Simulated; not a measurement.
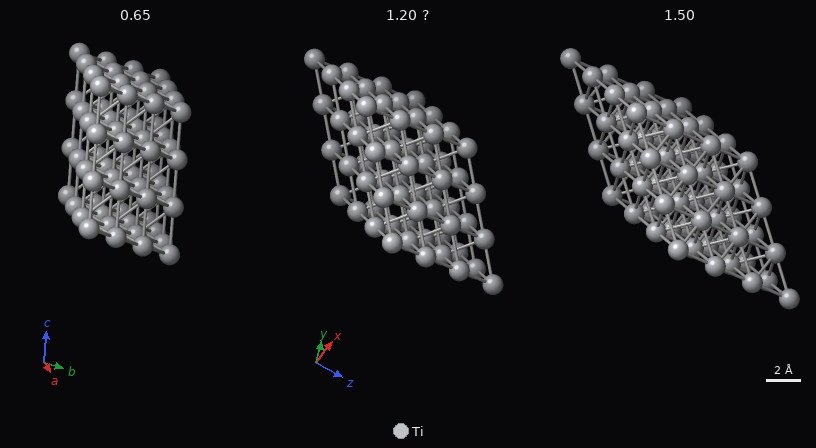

Energy scan for a crystal of Ti (Im-3m), in which the ratio of the cell's length along z to its lengths across, counted as 1 for the reference, is changed at fixed volume (a tetragonal or Bain path), with the atoms kept at their fractional coordinates. x, y and z are the Cartesian axes of the input. Style: ball-and-stick. Shown: the cell of the calculation, repeated 3 × 3 × 3 with one cell outlined, slightly off an axis.

The calculation used DFT PBEsol, scalar-relativistic, plane waves, PAW. Set-up: plane-wave cutoff 420 eV; k-point mesh 28 × 28 × 28; occupations gaussian; smearing width 0.15 eV; no spin polarisation. Energies (free energies at the smearing named) are counted from the relaxed crystal.

```
axial ratio over its reference value  E − E(ref) (meV/atom)
                               0.650                  212.0
                               0.707                   91.4
                               0.780                   10.1
                               0.850                  −13.3
                               0.920                   −6.9
                               0.960                   −1.4
                               1.000                    0.0
                               1.050                   −1.5
                               1.100                   −5.3
                               1.200                      ?
                               1.300                  −36.6
                               1.414                  −44.6
                               1.500                  −40.6
```

### One row is withheld. What is its energy?

A straight line between the two neighbours gives −20.9 meV/atom. A cubic through the four nearest rows (1.050, 1.100, 1.300, 1.414) gives, with Lagrange weights, (−0.4703)(−1.5) + (1.0223)(−5.3) + (0.5632)(−36.6) + (−0.1151)(−44.6) = −20.2 meV/atom. The calculation gives −19.9 meV/atom, so the cubic is 0.3 meV/atom too low and the straight line 1.0 meV/atom too low, as the curve bends downwards here.

The whole profile:

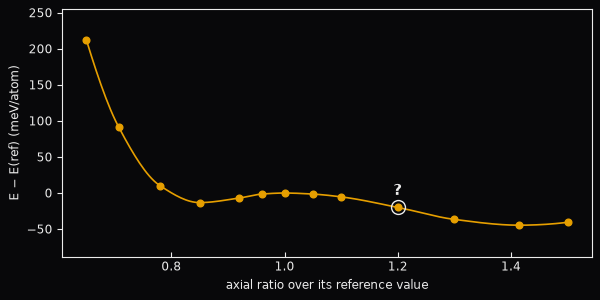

Timing: 13 of the runs behind this (PBEsol single point) needed 6.5 to 19 s of wall time each (median 14 s), on one thread of Intel Xeon Platinum 8375C (Ice Lake). Launch command: `dft run input.yaml --threads 1 --pin off --max-ram 2560MiB --backend cpu --events-out ev --progress --plain --runs-dir out`. The hosts were shared, and the program was a development build.
